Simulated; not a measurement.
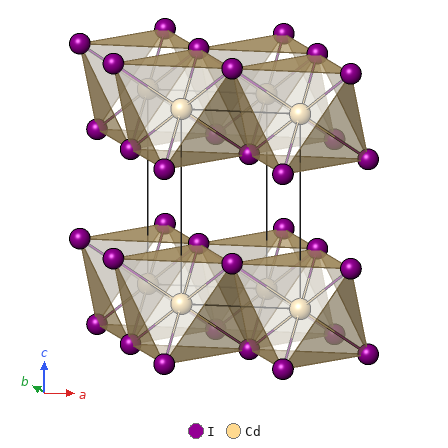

System: CdI₂, space group P-3m1 (No. 164). The picture shows the conventional cell.

The given structure:
```
I Cd
1.0
     4.24400    0.00000    0.00000
    -2.12200    3.67541    0.00000
     0.00000    0.00000    6.85900
I Cd
2 1
Direct
  0.66667 0.33333 0.75080
  0.33333 0.66667 0.24920
  0.00000 0.00000 0.00000
```

Computed with an electronic-structure code: all-electron LAPW DFT, no spin polarisation; energies at scaled volumes of the given cell, shape and fractions fixed, counted from the fit's minimum, third-order Birch-Murnaghan fit. Level: PBE.

k mesh 7×7×4; occupations Fermi–Dirac; smearing width 0.05 eV; potentials all electron LAPW, scalar relativistic; program settings basis error eV/atom 0.001.

Describe the result: the energy and pressure against volume. The volume takes the values 33.52, 34.24, 34.95, 35.66, 36.38, 37.09, 37.80 Å³/atom.

A third-order Birch–Murnaghan fit gives V0 = 37.72 Å³/atom, B0 = 28.8 GPa and B′ = 4.9. The energy falls from 53.16 meV/atom at volume 33.52 Å³/atom to 0.02 meV/atom at 37.80 Å³/atom. The pressure falls from 4.56 GPa at volume 33.52 Å³/atom to −0.06 GPa at 37.80 Å³/atom.

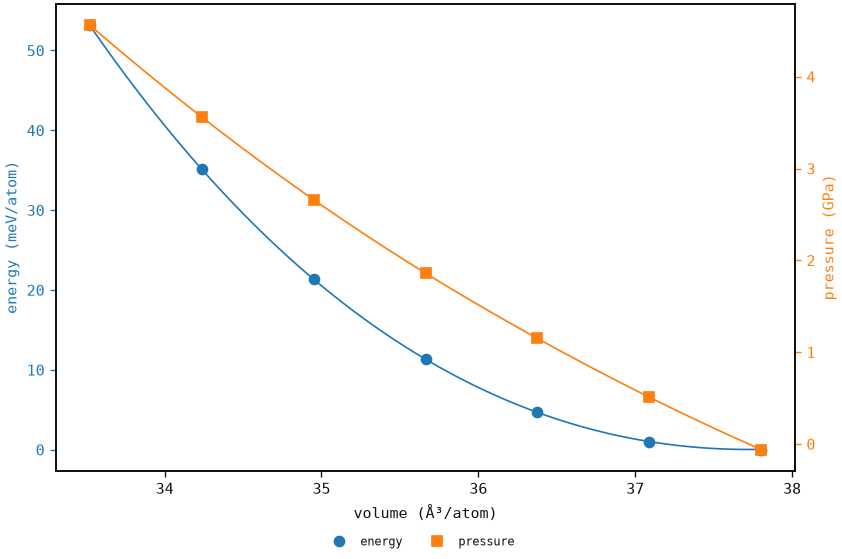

Note: the fit and the printed pressures don't fully agree, or the minimum lies near the end of the range; shape and atomic fractions are frozen while scaling, which makes layered, chain and framework solids too stiff.

Timing: a run of the PBE equation of state behind this (3 atoms in its input) took 2.2 min on 2 threads of AMD EPYC 7R43 (Zen 3). The host was shared, so the time is rough. The program was a development build.
